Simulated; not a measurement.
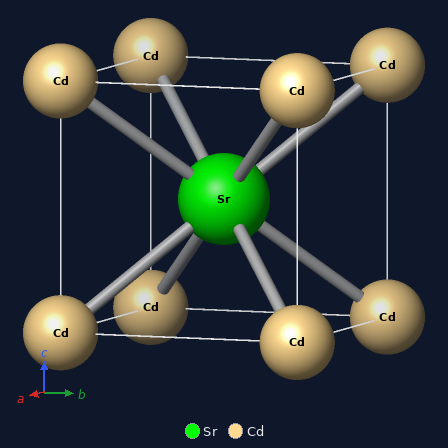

System: SrCd, space group Pm-3m (No. 221). The picture shows the cell.

The given structure:
```xyz
2
Lattice="4.0030 0.0000 0.0000 0.0000 4.0030 0.0000 0.0000 0.0000 4.0030" Properties=species:S:1:pos:R:3 pbc="T T T"
Sr    2.0015    2.0015    2.0015
Cd    0.0000    0.0000    0.0000
```

How it was computed, with an electronic-structure code: biaxial strain in the xy plane and strain along z of a crystal, fractional coordinates fixed, by plane-wave density functional theory with PAW datasets, free energies less that of the undisturbed cell. Level: PBEsol, no spin polarisation.

- wave cutoff: 420 eV
- k mesh: 12×12×12
- occupations: Gaussian
- smearing width: 0.15 eV
- k shift: (0, 0, 0) (mesh steps)
- start: as given

Describe the result: the map of the energy change over strain zz and strain xx = yy. The grid: strain zz −0.05, −0.025, 0, 0.025, 0.05 ; strain xx = yy −0.05, −0.025, 0, 0.025, 0.05.

At the origin a neighbouring grid point lies 0.42 meV/atom lower, so the given structure isn't at the minimum of this landscape. The energy change is least, −0.42 meV/atom, at strain zz of −0.025 and strain xx = yy of 0, and largest, 65.05 meV/atom, at strain zz of 0.05 and strain xx = yy of 0.05. Near the origin the softest direction lies along strain zz, turned by about 24° so that strain xx = yy takes the opposite sign; the curvature across the valley is 9.7 times that along it.

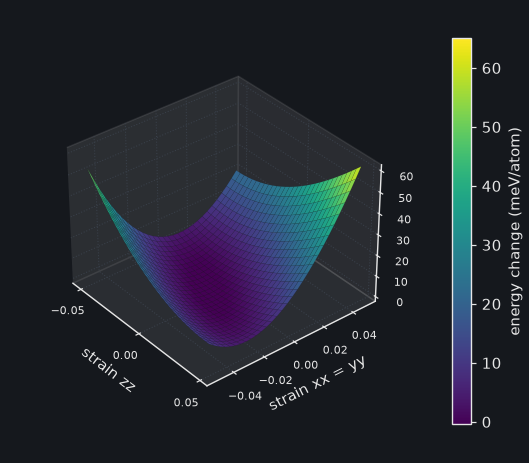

Keep in mind: reference crystal is not relaxed.

Timing: 25 of the runs behind this (PBEsol single point; inputs of 2 atoms) took 4.4 to 17 s of wall time each (median 12 s), on one thread of Arm Neoverse V1. Launch command: `dft run input.yaml --threads 1 --pin off --max-ram 2560MiB --backend cpu --events-out ev --progress --plain --runs-dir out`. The hosts were shared, and the program was a development build.
